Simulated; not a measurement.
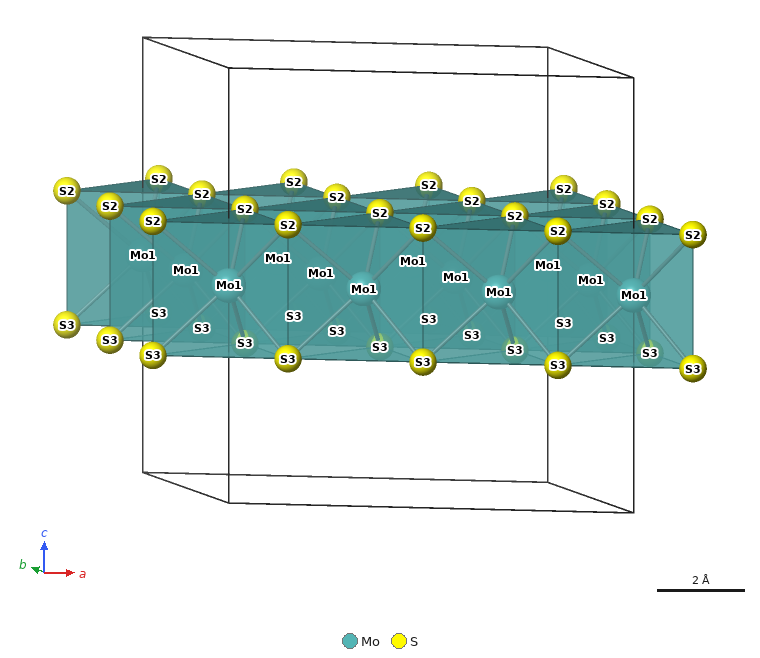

The structure as given in the input (polyhedral view of the 3 × 2 repeat of the cell, with the vacuum cut short, seen slightly off an axis; polyhedra are completed across the faces of the cell; atoms are numbered from 1 in the order of the input).

**What a change does: single-point calculation on MoS$_{2}$**

System: MoS$_{2}$ (P-6m2, 3 atoms in the cell).
Method of run 1: DFT, PBE, dispersion d3bj, plane waves, PAW, no spin polarisation.

The structure derives from a Materials Project entry. Text and figures count atoms from 1; the logs count them from 0 in places.

## Input, run 1
```yaml
crystal:
  lattice:
    - [3.1841260822, 0.0, 0.0]
    - [-1.5920630411, 2.757534076, 0.0]
    - [0.0, 0.0, 17.33459995]
  atoms:
    - { symbol: Mo, position: [0.0, 0.0, 0.0] }
    - { symbol: S, position: [0.3333333333, 0.6666666667, 0.089844209] }
    - { symbol: S, position: [0.3333333333, 0.6666666667, 0.910155791] }
basis:
  ecutwfc: 420
kpoints:
  mp_grid: { grid: [12, 12, 2] }
hamiltonian:
  xc: pbe
  dispersion: d3bj
scf:
  occupations: { method: gaussian, width: 0.02 }
  mixing: { algorithm: anderson, beta: 0.7 }
output:
  forces: true
  eigenvalues: true
  stress: true
```

Launched with:
```bash
dft run input.yaml --threads 1 --pin off --max-ram 2560MiB --backend cpu --events-out ev --progress --plain --runs-dir out
```

Hardware: 1 thread of Intel Xeon @ 2.50GHz (Skylake/Cascade Lake), 64 GiB of memory available, shared host.

## Output, shortened to warnings, some set-up lines, iterations and results (run 1)
```
Basis set: ecut = 420 eV, 3021 PW (Γ), exchange–correlation on 48×48×240 points (8 copies of the dense FFT grid, shifted against one another)
Symmetry: 12 space group operations
k-points: 38 of 288 (time reversal used)
Initial density: superposition of atomic densities (neutral atoms: chi_scale 0, normalization atom), corrected by the library's trained network
[...]
SCF iter   1: F=—  HF=-6763.749742 eV  |F-HF|=—  |Δ(HF+E_count)|=         —  Δρ=3.25e-3  dr2=5.20e-3  ethr=1.77e-3  ⟨swp⟩=9.9  Hψ=4609  notcnv=0
SCF iter   2: F=—  HF=-6763.759946 eV  |F-HF|=—  |Δ(HF+E_count)|=   1.02e-2  Δρ=2.27e-3  dr2=1.94e-2  ethr=2.00e-5  ⟨swp⟩=3.6  Hψ=1943  notcnv=0  κ⁻¹=1.0e0(r=1)
SCF iter   3: F=—  HF=-6763.758032 eV  |F-HF|=—  |Δ(HF+E_count)|=   1.91e-3  Δρ=1.07e-3  dr2=2.52e-3  ethr=2.00e-5  ⟨swp⟩=3.1  Hψ=1193  notcnv=0  κ⁻¹=7.1e-2(r=2)
SCF iter   4: F=—  HF=-6763.758421 eV  |F-HF|=—  |Δ(HF+E_count)|=   3.89e-4  Δρ=1.59e-4  dr2=4.71e-5  ethr=9.70e-6  ⟨swp⟩=2.0  Hψ=967  notcnv=0  κ⁻¹=1.1e-2(r=3)
SCF iter   5: F=—  HF=-6763.758396 eV  |F-HF|=—  |Δ(HF+E_count)|=   2.53e-5  Δρ=3.33e-5  dr2=1.39e-6  ethr=1.81e-7  ⟨swp⟩=3.3  Hψ=1432  notcnv=0  κ⁻¹=1.2e-3(r=4)
SCF iter   6: F=-6763.758396 eV  HF=-6763.758396 eV  |F-HF|=1.16e-7  |Δ(HF+E_count)|=   2.55e-7  Δρ=4.55e-6  dr2=1.32e-8  ethr=3.85e-10  ⟨swp⟩=5.7  Hψ=3863  notcnv=0
SCF 1 converged in 6 iterations: F = -6763.758396 eV  dr2 = 1.32e-8
SCF converged after 6 iterations
Stability not checked: this state was not tested for a lower state beside it, because the mixer in use, unlike msr1, does not test its closes by its own steps (another_mixer; see scf.mixing.algorithm and scf.lower_state_search)
Free energy (F): -6763.758396 eV
Harris-Foulkes:  -6763.758396 eV  (|F-HF|=1.16e-7)
Internal energy: -6763.758396 eV  (E = F + TS)
E sigma→0 (E₀):  -6763.758396 eV
Fermi energy:    0.582087 eV
--- Per-component energies (eV) ---
  E_band       = -428.241592
  E_kinetic    = 655.224117
  E_local      = -13044.597249  (includes V_loc(G=0)·N_el)
  E_nonlocal   = 199.084756
  E_hartree    = 6159.916360
  E_xc         = -378.148526
  E_vxc        = -404.495744  (∫ρ·V_xc dr)
  E_paw        = -4401.494910  (= ΣΔE_a)
  E_vpaw       = -153.296908  (= ΣTr[D̂ρ^β])
  E_aug_tail   = 0.000041  (compensation charges beyond the density's cutoff)
  E_ewald      = 4047.199951
  E_disp       = -0.942936  (pairwise vdW)
  E_smearing   = -0.000000  (= −TS)
  E_closure    = -0.000000  (closes the sum)
  Σ components = -6763.758396   (vs F -6763.758396, Δ=0.00e0)
--- Forces (eV/Å), atoms counted from 1 ---
  atom   1  Mo    -0.00000000     0.00000000     0.00000000
  atom   2  S     -0.00000000     0.00000000     0.00015676
  atom   3  S      0.00000000     0.00000000    -0.00015676
  max |Σ_I F_I| component: 1.11e-16 eV/Å
--- Stress (GPa, compression-positive) ---
       -0.905560      -0.000000       0.000000
        0.000000      -0.905560       0.000000
        0.000000       0.000000      -0.010207
  P = ⅓ Tr σ = -0.6071 GPa (-6.071 kbar)
```

The input of run 2 differs as follows (lines with − go, lines with + come):
```diff
-    - { symbol: S, position: [0.3333333333, 0.6666666667, 0.089844209] }
-    - { symbol: S, position: [0.3333333333, 0.6666666667, 0.910155791] }
+    - { symbol: S, position: [0.33333333, 0.66666667, 0.08949298] }
+    - { symbol: S, position: [0.33333333, 0.66666667, 0.91050702] }
-  mixing: { algorithm: anderson, beta: 0.7 }
+  populations: true
```

Predict how the results change.

With the same functional and potentials, run 2 lies 0.23 meV per atom higher. The gap on the mesh goes from 1.63 to 1.59 eV. The pressure goes from −0.61 to −0.40 GPa. The largest force goes from 0.000 to 0.116 eV/Å. The SCF takes 7 iterations against 6.

## Output, shortened to warnings, some set-up lines, iterations and results (run 2)
```
Basis set: ecut = 420 eV, 3021 PW (Γ), exchange–correlation on 48×48×240 points (8 copies of the dense FFT grid, shifted against one another)
Symmetry: 12 space group operations
k-points: 38 of 288 (time reversal used)
Initial density: superposition of atomic densities (neutral atoms: chi_scale 0, normalization atom), corrected by the library's trained network
[...]
SCF iter   1: F=—  HF=-6763.749246 eV  |F-HF|=—  |Δ(HF+E_count)|=         —  Δρ=3.26e-3  dr2=5.55e-3  ethr=1.77e-3  ⟨swp⟩=9.9  Hψ=4619  notcnv=0
SCF iter   2: F=—  HF=-6763.756217 eV  |F-HF|=—  |Δ(HF+E_count)|=   6.97e-3  Δρ=2.17e-3  dr2=1.04e-2  ethr=2.14e-5  ⟨swp⟩=3.2  Hψ=1704  notcnv=0
SCF iter   3: F=—  HF=-6763.757254 eV  |F-HF|=—  |Δ(HF+E_count)|=   1.04e-3  Δρ=1.71e-3  dr2=7.85e-3  ethr=2.14e-5  ⟨swp⟩=2.9  Hψ=1153  notcnv=0
SCF iter   4: F=—  HF=-6763.757580 eV  |F-HF|=—  |Δ(HF+E_count)|=   3.25e-4  Δρ=6.24e-4  dr2=6.50e-4  ethr=2.14e-5  ⟨swp⟩=2.4  Hψ=902  notcnv=0
SCF iter   5: F=—  HF=-6763.757729 eV  |F-HF|=—  |Δ(HF+E_count)|=   1.50e-4  Δρ=1.18e-4  dr2=1.60e-5  ethr=2.50e-6  ⟨swp⟩=2.6  Hψ=945  notcnv=0
SCF iter   6: F=—  HF=-6763.757692 eV  |F-HF|=—  |Δ(HF+E_count)|=   3.72e-5  Δρ=1.59e-5  dr2=3.10e-7  ethr=6.15e-8  ⟨swp⟩=2.6  Hψ=1105  notcnv=0
SCF iter   7: F=-6763.757692 eV  HF=-6763.757692 eV  |F-HF|=2.64e-8  |Δ(HF+E_count)|=   2.71e-7  Δρ=1.94e-6  dr2=6.17e-9  ethr=3.85e-10  ⟨swp⟩=7.9  Hψ=3509  notcnv=0
SCF 1 converged in 7 iterations: F = -6763.757692 eV  dr2 = 6.17e-9
SCF converged after 7 iterations
Free energy (F): -6763.757692 eV
Harris-Foulkes:  -6763.757692 eV  (|F-HF|=2.64e-8)
Internal energy: -6763.757692 eV  (E = F + TS)
E sigma→0 (E₀):  -6763.757692 eV
Fermi energy:    0.580508 eV
--- Per-component energies (eV) ---
  E_band       = -428.544797
  E_kinetic    = 655.573396
  E_local      = -13066.086038  (includes V_loc(G=0)·N_el)
  E_nonlocal   = 199.110459
  E_hartree    = 6170.417331
  E_xc         = -378.267957
  E_vxc        = -404.655177  (∫ρ·V_xc dr)
  E_paw        = -4401.521081  (= ΣΔE_a)
  E_vpaw       = -153.328260  (= ΣTr[D̂ρ^β])
  E_aug_tail   = 0.000041  (compensation charges beyond the density's cutoff)
  E_ewald      = 4057.960333
  E_disp       = -0.944176  (pairwise vdW)
  E_smearing   = -0.000000  (= −TS)
  E_closure    = -0.000000  (closes the sum)
  Σ components = -6763.757692   (vs F -6763.757692, Δ=0.00e0)
--- Forces (eV/Å), atoms counted from 1 ---
  atom   1  Mo     0.00000000     0.00000000     0.00000000
  atom   2  S     -0.00000000     0.00000000     0.11581696
  atom   3  S     -0.00000000     0.00000000    -0.11581696
  max |Σ_I F_I| component: 8.79e-17 eV/Å
--- Stress (GPa, compression-positive) ---
       -0.778099       0.000000       0.000000
        0.000000      -0.778099       0.000000
        0.000000       0.000000       0.367464
  P = ⅓ Tr σ = -0.3962 GPa (-3.962 kbar)
--- Löwdin populations: 3 sites ---
  site symbol       q [e]
     0     Mo     13.6681
     1      S      6.0639
     2      S      6.0639
  spilling = 0.007851 (of n_electrons = 26.000000)
```

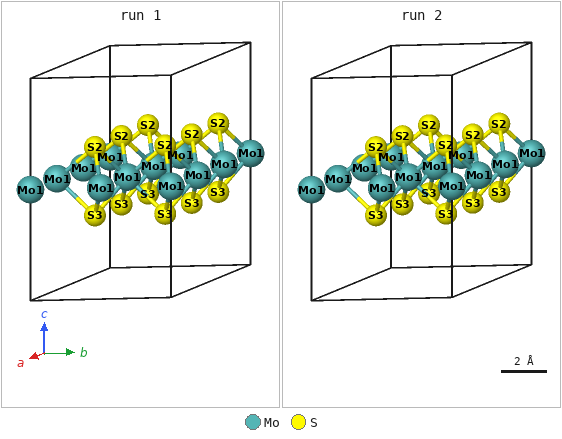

The two input geometries at one scale (ball-and-stick view of the 3 × 2 repeat of the cell, with the vacuum cut short, seen slightly off an axis). The largest moves, 0.006 Å, are those of S2 and S3. Mo stays in place. (The mean shift of all atoms is removed.) The cell stays as it was.

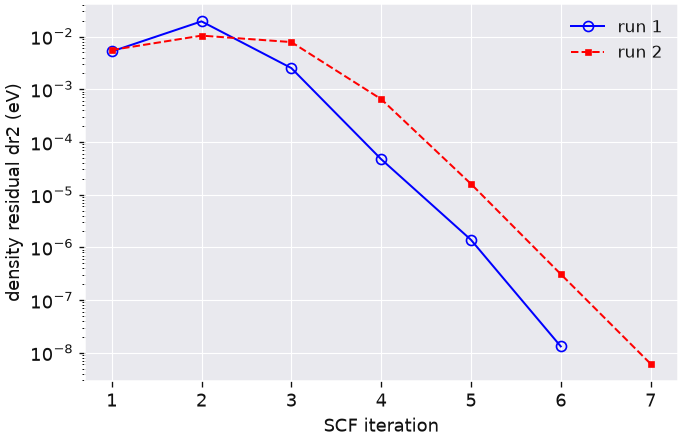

Convergence of the two runs: density residual dr2 against the SCF iteration. Run 1 takes 6 iterations in all, and run 2 takes 7.

## The two runs side by side

| quantity | run 1 | run 2 |
| --- | --- | --- |
| outcome | converged | converged |
| free energy per atom (eV) | −2254.5861 | −2254.5859 |
| gap on the mesh (eV) | 1.63 | 1.59 |
| pressure (GPa) | −0.61 | −0.40 |
| largest force (eV/Å) | 0.000 | 0.116 |
| SCF iterations | 6 | 7 |
| irreducible k-points | 38 | 38 |
| plane waves at Γ | 3021 | 3021 |
| wall time (shared host) | 7.2 s | 9.5 s |
